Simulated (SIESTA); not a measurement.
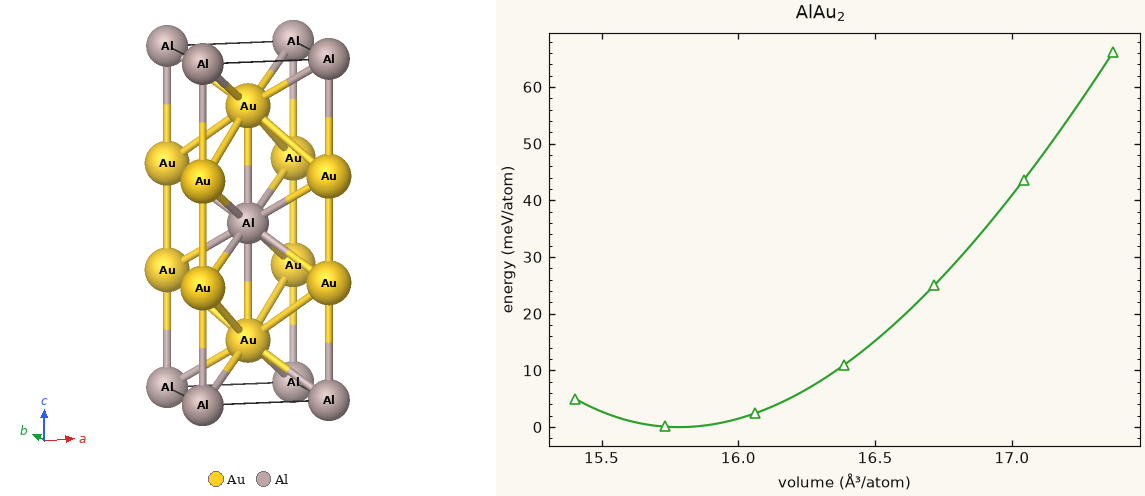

Energy against volume for AlAu₂, space group I4/mmm (No. 139). The conventional cell is drawn beside the plot.

A third-order Birch–Murnaghan fit gives V0 = 15.78 Å³/atom, B0 = 166 GPa and B′ = 6.0. The energy is 4.96 meV/atom at volume 15.40 Å³/atom and 66.23 meV/atom at 17.37 Å³/atom; the lowest computed point is at volume 15.73 Å³/atom (0.12 meV/atom), in a single well.

How it was computed, with SIESTA 5.4.2: DFT in numerical atomic orbitals with pseudopotentials, no spin polarisation; energies at scaled volumes of the given cell, shape and fractions fixed, counted from the fit's minimum, third-order Birch-Murnaghan fit. Level: LDA.

- k mesh: 11×11×11
- occupations: Fermi–Dirac
- smearing width: 0.05 eV
- potentials: PseudoDojo 0.4 standard, converted to PSML, two zetas on semicore shells
- program settings: basis DZP, mesh cutoff 800 Ry

Cell as given: a = 4.994 Å, b = 4.994 Å, c = 4.994 Å, α = 140.89°, β = 140.89°, γ = 56.50°; 3 atoms.

Limits of the calculation: mulliken charges mean little with such far-reaching orbitals; short basis over semicore shells; spin-orbit coupling left out, heavy elements; the atomic fractions, and in a volume scan the shape, are frozen while scaling, which makes layered, chain and framework solids too stiff.

Time and hardware: the LDA equation of state behind this (3 atoms in its input) needed 19 min of wall time on one thread of Arm Neoverse V1. The host was shared, so the time is rough.
